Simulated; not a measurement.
# Run report: Mo2N, elastic-constant calculation (part 1 of 2)

The run: elastic-constant calculation of Mo2N (R-3m, 3 atoms in the cell). Method and program: DFT LDA, scalar-relativistic, plane waves, PAW, no spin polarisation.

The structure derives from a Materials Project entry. It belongs to a series of runs on one base structure; here: elastic constants, atoms clamped. Figures and captions count atoms from 1; the log counts them from 0 in places.

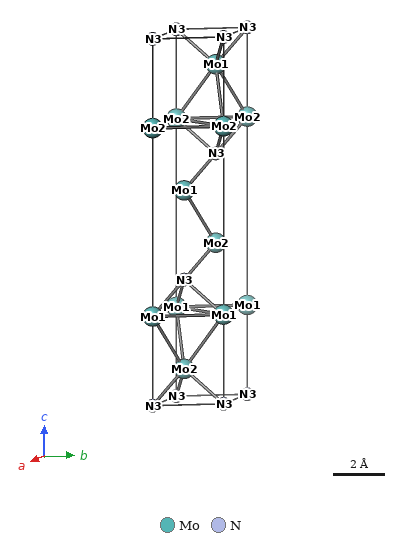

**Figure 1.** The structure (ball-and-stick view of the cell 3 times as large as that of the calculation, set on its symmetry axes, seen slightly off an axis; atoms are numbered from 1 in the order of the input). An atom can appear more than once, as a periodic image.

## Results in brief

| quantity | value |
| --- | --- |
| outcome | converged |
| space group (tolerance 0.01 Å) | R-3m (166) |
| electrons treated | 33 |
| free energy | −10060.8864 eV |
| Fermi energy | 21.335 eV |
| gap on the k-point mesh | none (metallic) |
| pressure | 0.01 GPa |
| bulk modulus (Hill) | 352.7 GPa |
| shear modulus (Hill) | 148.5 GPa |
| largest force (length of the vector) | under 0.001 eV/Å |
| elastic stability | stable |
| hardware | 1 thread of Arm Neoverse V2, 24 GiB of memory available, shared host |
| wall time | 5.1 min |
| peak memory | 1.3 GiB |

## Remarks

Results are sensitive to the k-point mesh. The cell holds an odd number of electrons but the run has no spin polarisation.

## Input file
```yaml
crystal:
  lattice:
    - [1.4304202995, 0.825853545, 4.8942515191]
    - [-1.4304202995, 0.825853545, 4.8942515191]
    - [0.0, -1.65170709, 4.8942515191]
  atoms:
    - { symbol: Mo, position: [0.2432228622, 0.2432228622, 0.2432228622] }
    - { symbol: Mo, position: [0.7567771378, 0.7567771378, 0.7567771378] }
    - { symbol: "N", position: [0.0, 0.0, 0.0] }
basis:
  ecutwfc: 420
kpoints:
  mp_grid: { grid: [18, 18, 18] }
hamiltonian:
  xc: lda
scf:
  occupations: { method: fermi_dirac, width: 0.15 }
output:
  forces: true
  stress: true
  eigenvalues: true
elastic:
  mode: clamped_ion
  amplitude: 0.005
  stencil: two_point
```

Launch command:
```bash
dft run input.yaml --threads 1 --pin off --max-ram 3072MiB --backend cpu --events-out ev --progress --plain --runs-dir out
```

## The program's output
```
band count auto-derived: 23 (N_el = 33.0; filled up to band 17; 21 by the electrons, moments and atoms)
Engine: dft, aarch64-unknown-linux-gnu
Pseudopotentials: kind: paw
Pseudopotential: Mo, paw, valence charge 14, recommended cutoff 420 eV (normal), Mo.paw
Pseudopotential: N, paw, valence charge 5, recommended cutoff 420 eV (normal), N.paw
Functional definition: SPW92
  exchange = slater_x
  correlation = pw_c
Crystal: 3 atoms, lattice volume = 34.690 Å³
Basis set: ecut = 420 eV, 671 PW (Γ)
Bands: 23, of which v1, the nominal top of the filled ones, is band 17 counted from 1 (16 counted from 0)
Symmetry: 12 space group operations
Space group: R-3m (ITA 166), of the structure as read, at distance tolerance 3.3e-5 Å
k-points: 580 of 5832
Non-local potential: Mo, projectors of the file, l = 0: 3, l = 1: 2, l = 2: 2, l = 3: 1
Non-local potential: N, projectors of the file, l = 0: 2, l = 1: 2, l = 2: 1
PAW form: soft (Blöchl's): semilocal exchange-correlation on the pseudo side does not see the compensation charge
PAW frozen core: Mo, regenerated for the run's functional, and the local potential with it (the file was generated under x = pbe(κ = 0.804, μ = 0.2195149727645171), c = pbe(β = 0.06672455060314922))
PAW frozen core: N, regenerated for the run's functional, and the local potential with it (the file was generated under x = pbe(κ = 0.804, μ = 0.2195149727645171), c = pbe(β = 0.06672455060314922))
PAW one-centre angular grid: Mo, 590 points (default); XC on 64 Gauss nodes
PAW one-centre angular grid: N, 110 points (default); XC on 64 Gauss nodes
Initial density: superposition of atomic densities (neutral atoms: chi_scale 0, normalization atom), corrected by the library's trained network
Initial wavefunctions: pseudopotential atomic-orbital guess
Functional: x = slater, c = lda
SCF iter   1: F=—  HF=-10060.918208 eV  |F-HF|=—  |Δ(HF+E_count)|=         —  Δρ=2.13e-2  dr2=1.72e-1  ethr=1.77e-3  ⟨swp⟩=5.0  Hψ=60876  notcnv=0
preconditioner: auto → Kerker (q_TF=auto, 2.706 Å⁻¹)  [metal: Δε(μ)=0.002 eV  Ē_g=8.496 eV  σ=0.150 eV  W_gap=0.00  n_scr=16 (ndim 8)  ℏωp=26.0 eV  f_vac=0.000  D(μ)=1.67/eV (n_scr^D=16)]
SCF iter   2: F=—  HF=-10060.896020 eV  |F-HF|=—  |Δ(HF+E_count)|=   2.22e-2  Δρ=1.09e-2  dr2=5.22e-2  ethr=5.22e-4  ⟨swp⟩=1.0  Hψ=17980  notcnv=0
SCF iter   3: F=—  HF=-10060.886805 eV  |F-HF|=—  |Δ(HF+E_count)|=   9.22e-3  Δρ=1.47e-3  dr2=1.45e-3  ethr=1.58e-4  ⟨swp⟩=1.9  Hψ=14565  notcnv=0
SCF iter   4: F=—  HF=-10060.886395 eV  |F-HF|=—  |Δ(HF+E_count)|=   4.10e-4  Δρ=2.72e-4  dr2=4.19e-5  ethr=4.40e-6  ⟨swp⟩=2.1  Hψ=16794  notcnv=0
SCF iter   5: F=—  HF=-10060.886384 eV  |F-HF|=—  |Δ(HF+E_count)|=   1.13e-5  Δρ=6.22e-5  dr2=2.55e-6  ethr=1.27e-7  ⟨swp⟩=2.0  Hψ=16686  notcnv=0
SCF iter   6: F=—  HF=-10060.886383 eV  |F-HF|=—  |Δ(HF+E_count)|=   8.41e-7  Δρ=1.32e-5  dr2=6.16e-8  ethr=7.72e-9  ⟨swp⟩=2.0  Hψ=17872  notcnv=0
SCF iter   7: F=—  HF=-10060.886383 eV  |F-HF|=—  |Δ(HF+E_count)|=   1.48e-8  Δρ=2.17e-6  dr2=1.45e-9  ethr=1.87e-10  ⟨swp⟩=2.0  Hψ=18209  notcnv=0
SCF iter   8: F=—  HF=-10060.886383 eV  |F-HF|=—  |Δ(HF+E_count)|=  2.35e-10  Δρ=3.60e-7  dr2=3.06e-11  ethr=4.40e-12  ⟨swp⟩=2.1  Hψ=19423  notcnv=0
SCF iter   9: F=—  HF=-10060.886383 eV  |F-HF|=—  |Δ(HF+E_count)|=    0.00e0  Δρ=6.31e-8  dr2=9.57e-13  ethr=9.27e-14 (applied; sched 1.00e-12)  ⟨swp⟩=2.5  Hψ=22555  notcnv=0
SCF iter  10: F=-10060.886383 eV  HF=-10060.886383 eV  |F-HF|=1.82e-12  |Δ(HF+E_count)|=  1.82e-12  Δρ=9.03e-9  dr2=1.92e-14  ethr=1.00e-12  ⟨swp⟩=4.3  Hψ=42140  notcnv=0
SCF 1 converged in 10 iterations: F = -10060.886383 eV  dr2 = 1.92e-14
  greatest PAW one-centre occupation: 0.999 electrons in one spin orbital (limit 2), on the Mo atom at site 1 (counted from 0), in its partial waves of l = 0
Crystal: 3 atoms, lattice volume = 34.517 Å³
Symmetry: 4 space group operations
k-points: 1550 of 5832
Initial density: handed on by an earlier stage of this run
Initial wavefunctions: those handed on with the density
iter 1 solved again at ethr=8.69e-7 eV; its pass at ethr=3.10e-3 eV (dr2=2.87e-4 eV) is discarded
SCF iter   1: F=—  HF=-10060.885019 eV  |F-HF|=—  |Δ(HF+E_count)|=         —  Δρ=1.12e-3  dr2=3.02e-4  ethr=8.69e-7  ⟨swp⟩=2.0  Hψ=174499  notcnv=0
preconditioner: auto → Kerker (q_TF=auto, 2.708 Å⁻¹)  [metal: Δε(μ)=0.001 eV  Ē_g=8.605 eV  σ=0.150 eV  W_gap=0.00  n_scr=16 (ndim 8)  ℏωp=26.1 eV  f_vac=0.000  D(μ)=1.71/eV (n_scr^D=16)]
SCF iter   2: F=—  HF=-10060.884961 eV  |F-HF|=—  |Δ(HF+E_count)|=   5.82e-5  Δρ=5.78e-4  dr2=8.26e-5  ethr=8.69e-7  ⟨swp⟩=1.0  Hψ=35656  notcnv=0
SCF iter   3: F=—  HF=-10060.884936 eV  |F-HF|=—  |Δ(HF+E_count)|=   2.54e-5  Δρ=9.28e-5  dr2=3.46e-6  ethr=2.50e-7  ⟨swp⟩=2.6  Hψ=48197  notcnv=0
SCF iter   4: F=—  HF=-10060.884934 eV  |F-HF|=—  |Δ(HF+E_count)|=   1.75e-6  Δρ=2.31e-5  dr2=2.66e-7  ethr=1.05e-8  ⟨swp⟩=2.0  Hψ=47886  notcnv=0
SCF iter   5: F=—  HF=-10060.884934 eV  |F-HF|=—  |Δ(HF+E_count)|=   4.79e-8  Δρ=3.76e-6  dr2=1.15e-8  ethr=8.06e-10  ⟨swp⟩=2.1  Hψ=44209  notcnv=0
SCF iter   6: F=—  HF=-10060.884934 eV  |F-HF|=—  |Δ(HF+E_count)|=   2.95e-9  Δρ=9.18e-7  dr2=4.46e-10  ethr=3.48e-11  ⟨swp⟩=2.0  Hψ=43603  notcnv=0
SCF iter   7: F=—  HF=-10060.884934 eV  |F-HF|=—  |Δ(HF+E_count)|=  1.44e-10  Δρ=1.76e-7  dr2=9.00e-12  ethr=1.35e-12  ⟨swp⟩=2.3  Hψ=54628  notcnv=0
SCF iter   8: F=—  HF=-10060.884934 eV  |F-HF|=—  |Δ(HF+E_count)|=  1.82e-12  Δρ=2.06e-8  dr2=1.01e-13  ethr=2.73e-14 (applied; sched 1.00e-12)  ⟨swp⟩=2.0  Hψ=50466  notcnv=0
SCF iter   9: F=-10060.884934 eV  HF=-10060.884934 eV  |F-HF|=1.82e-12  |Δ(HF+E_count)|=  1.82e-12  Δρ=3.31e-9  dr2=1.73e-15  ethr=1.00e-12  ⟨swp⟩=4.0  Hψ=103709  notcnv=0
SCF 2 converged in 9 iterations: F = -10060.884934 eV  dr2 = 1.73e-15
Crystal: 3 atoms, lattice volume = 34.863 Å³
iter 1 solved again at ethr=4.83e-10 eV; its pass at ethr=3.10e-3 eV (dr2=1.59e-7 eV) is discarded
SCF iter   1: F=—  HF=-10060.884987 eV  |F-HF|=—  |Δ(HF+E_count)|=         —  Δρ=7.80e-5  dr2=2.35e-7  ethr=4.83e-10  ⟨swp⟩=3.0  Hψ=179598  notcnv=0
preconditioner: auto → Kerker (q_TF=auto, 2.703 Å⁻¹)  [metal: Δε(μ)=0.003 eV  Ē_g=8.522 eV  σ=0.150 eV  W_gap=0.00  n_scr=16 (ndim 8)  ℏωp=25.9 eV  f_vac=0.000  D(μ)=1.73/eV (n_scr^D=16)]
SCF iter   2: F=—  HF=-10060.884988 eV  |F-HF|=—  |Δ(HF+E_count)|=   5.27e-7  Δρ=3.96e-5  dr2=6.48e-8  ethr=4.83e-10  ⟨swp⟩=1.0  Hψ=35683  notcnv=0
SCF iter   3: F=—  HF=-10060.884988 eV  |F-HF|=—  |Δ(HF+E_count)|=   1.82e-7  Δρ=1.90e-6  dr2=1.80e-9  ethr=1.96e-10  ⟨swp⟩=1.3  Hψ=37437  notcnv=0
SCF iter   4: F=—  HF=-10060.884988 eV  |F-HF|=—  |Δ(HF+E_count)|=  6.77e-10  Δρ=7.53e-7  dr2=9.61e-11  ethr=5.44e-12  ⟨swp⟩=1.7  Hψ=39784  notcnv=0
SCF iter   5: F=—  HF=-10060.884988 eV  |F-HF|=—  |Δ(HF+E_count)|=  3.82e-11  Δρ=1.13e-7  dr2=3.68e-12  ethr=2.91e-13 (applied; sched 1.00e-12)  ⟨swp⟩=2.0  Hψ=45447  notcnv=0
SCF iter   6: F=—  HF=-10060.884988 eV  |F-HF|=—  |Δ(HF+E_count)|=  1.82e-12  Δρ=2.91e-8  dr2=4.45e-13  ethr=1.12e-14 (applied; sched 1.00e-12)  ⟨swp⟩=2.0  Hψ=49480  notcnv=0
SCF iter   7: F=-10060.884988 eV  HF=-10060.884988 eV  |F-HF|=0.00e0  |Δ(HF+E_count)|=  3.64e-12  Δρ=7.46e-9  dr2=2.15e-14  ethr=1.00e-12  ⟨swp⟩=4.0  Hψ=106313  notcnv=0
SCF 3 converged in 7 iterations: F = -10060.884988 eV  dr2 = 2.15e-14
iter 1 solved again at ethr=9.03e-7 eV; its pass at ethr=3.10e-3 eV (dr2=2.98e-4 eV) is discarded
SCF iter   1: F=—  HF=-10060.884923 eV  |F-HF|=—  |Δ(HF+E_count)|=         —  Δρ=1.08e-3  dr2=3.23e-4  ethr=9.03e-7  ⟨swp⟩=2.0  Hψ=65369  notcnv=0
preconditioner: auto → Kerker (q_TF=auto, 2.708 Å⁻¹)  [metal: Δε(μ)=0.008 eV  Ē_g=8.610 eV  σ=0.150 eV  W_gap=0.01  n_scr=16 (ndim 8)  ℏωp=26.1 eV  f_vac=0.000  D(μ)=1.72/eV (n_scr^D=16)]
SCF iter   2: F=—  HF=-10060.884856 eV  |F-HF|=—  |Δ(HF+E_count)|=   6.70e-5  Δρ=5.58e-4  dr2=9.36e-5  ethr=9.03e-7  ⟨swp⟩=1.0  Hψ=13340  notcnv=0
SCF iter   3: F=—  HF=-10060.884824 eV  |F-HF|=—  |Δ(HF+E_count)|=   3.18e-5  Δρ=9.25e-5  dr2=3.94e-6  ethr=2.84e-7  ⟨swp⟩=2.5  Hψ=18378  notcnv=0
SCF iter   4: F=—  HF=-10060.884823 eV  |F-HF|=—  |Δ(HF+E_count)|=   1.02e-6  Δρ=2.30e-5  dr2=1.91e-7  ethr=1.19e-8  ⟨swp⟩=2.0  Hψ=17941  notcnv=0
SCF iter   5: F=—  HF=-10060.884823 eV  |F-HF|=—  |Δ(HF+E_count)|=   1.10e-7  Δρ=3.41e-6  dr2=8.55e-9  ethr=5.80e-10  ⟨swp⟩=2.1  Hψ=16329  notcnv=0
SCF iter   6: F=—  HF=-10060.884823 eV  |F-HF|=—  |Δ(HF+E_count)|=   2.15e-9  Δρ=9.55e-7  dr2=5.16e-10  ethr=2.59e-11  ⟨swp⟩=2.1  Hψ=16808  notcnv=0
SCF iter   7: F=—  HF=-10060.884823 eV  |F-HF|=—  |Δ(HF+E_count)|=  1.58e-10  Δρ=1.80e-7  dr2=1.46e-11  ethr=1.56e-12  ⟨swp⟩=2.1  Hψ=17876  notcnv=0
SCF iter   8: F=—  HF=-10060.884823 eV  |F-HF|=—  |Δ(HF+E_count)|=  3.64e-12  Δρ=3.02e-8  dr2=2.21e-13  ethr=4.41e-14 (applied; sched 1.00e-12)  ⟨swp⟩=2.0  Hψ=18933  notcnv=0
SCF iter   9: F=-10060.884823 eV  HF=-10060.884823 eV  |F-HF|=1.82e-12  |Δ(HF+E_count)|=    0.00e0  Δρ=4.18e-9  dr2=4.02e-15  ethr=1.00e-12  ⟨swp⟩=4.0  Hψ=39912  notcnv=0
SCF 4 converged in 9 iterations: F = -10060.884823 eV  dr2 = 4.02e-15
iter 1 solved again at ethr=7.07e-10 eV; its pass at ethr=3.10e-3 eV (dr2=2.33e-7 eV) is discarded
```
